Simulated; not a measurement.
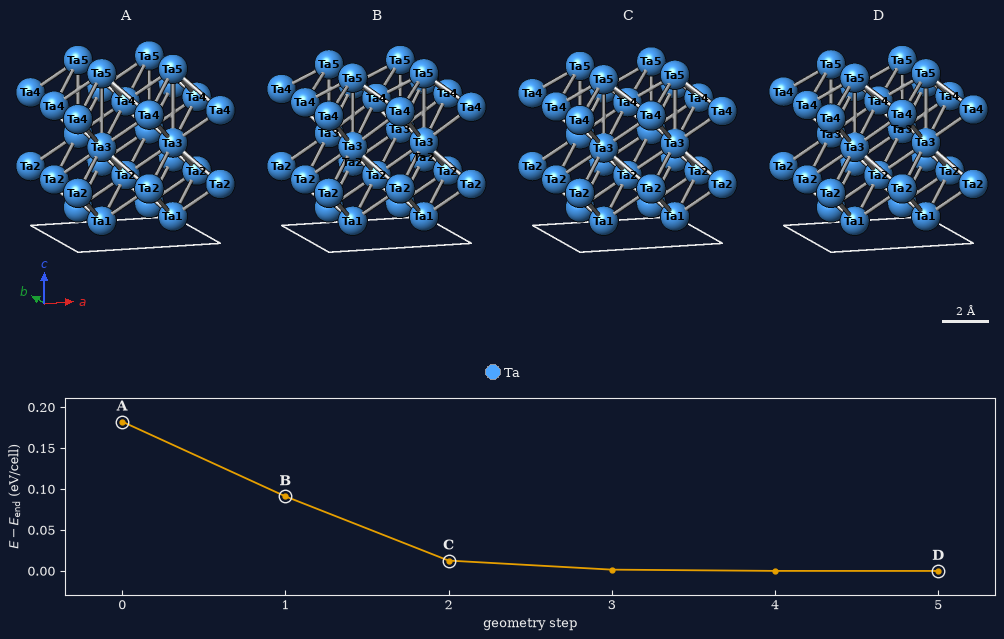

Frames of a constrained relaxation of a slab of composition Ta (cut from the Im-3m phase), marked on the history of the run. The picture is a ball-and-stick view of the 2 × 2 repeat of the cell, outlined in the plane, without the vacuum, seen slightly off an axis.

Case: clean slab, lower half held. The slab is the (1 0 0) face of Ta. 2 atoms are held fixed.

Level of theory: DFT PBEsol, scalar-relativistic, plane waves, PAW.

The input:
```yaml
crystal:
  lattice:
    - [3.2805195243, 0.0, 0.0]
    - [0.0, 3.2805195243, 0.0]
    - [0.0, 0.0, 23.5610390486]
  atoms:
    - { symbol: Ta, position: [0.5, 0.5, 0.3607650742] }
    - { symbol: Ta, position: [0.0, 0.0, 0.4303825371] }
    - { symbol: Ta, position: [0.5, 0.5, 0.5] }
    - { symbol: Ta, position: [0.0, 0.0, 0.5696174629] }
    - { symbol: Ta, position: [0.5, 0.5, 0.6392349258] }
basis:
  ecutwfc: 420
kpoints:
  mp_grid: { grid: [9, 9, 1] }
hamiltonian:
  xc: pbesol
scf:
  occupations: { method: gaussian, width: 0.1 }
output:
  forces: true
  eigenvalues: true
  write_density: true
  write_potential: true
  elf: true
  volumetric_format: npy
relax:
  adjacent_minimum: "off"
  f_tol: 0.03
  max_steps: 70
  constraints: [{ sites: [0, 1] }]
efield:
  axis: 3
  dipole_correction: true
  ramp_width: 0.04
```

Run as
```bash
dft run input.yaml --threads 1 --pin off --max-ram 3072MiB --backend cpu --events-out ev --progress --plain --runs-dir out
```

### Describe the path.

The energy falls by 0.182 eV per cell of the calculation in 5 geometry steps. The largest force component left free by the constraints goes from 1.5 to 0.0013 eV/Å. Ta5 moves most: 0.20 Å along the normal (−c). The lattice vectors keep their values. Among the contacts that change: Ta3–Ta5 3.281 → 3.077 Å, Ta4–Ta5 2.841 → 2.715 Å, Ta2–Ta4 3.281 → 3.313 Å, Ta3–Ta4 2.841 → 2.856 Å. Among the angles between lasting bonds that change: Ta4–Ta5–Ta4 109.5° → 117.4°, Ta4–Ta5–Ta4 70.5° → 74.3°. From step 0 to 1: Ta5 moves most (0.20 Å), energy −91.3 meV per cell of the calculation. From step 1 to 2: Ta4 moves most (0.19 Å), energy −78.4 meV per cell of the calculation. From step 2 to 5: Ta atoms move most (0.07 Å), energy −12.7 meV per cell of the calculation.

```tsv
step	E − E(0), meV/atom	largest force component, eV/Å
0	0.00	1.4897
1	-18.25	1.6284
2	-33.94	0.3104
3	-36.16	0.1515
4	-36.47	0.0303
5	-36.48	0.0013
```

A run of the PBEsol relaxation behind this (5 atoms in its input) took 3.9 min (wall time) on one thread of Intel Xeon at 2.5 GHz (Skylake/Cascade Lake), with a peak memory of 0.48 GiB. The host was shared with other jobs. The program was a development build.
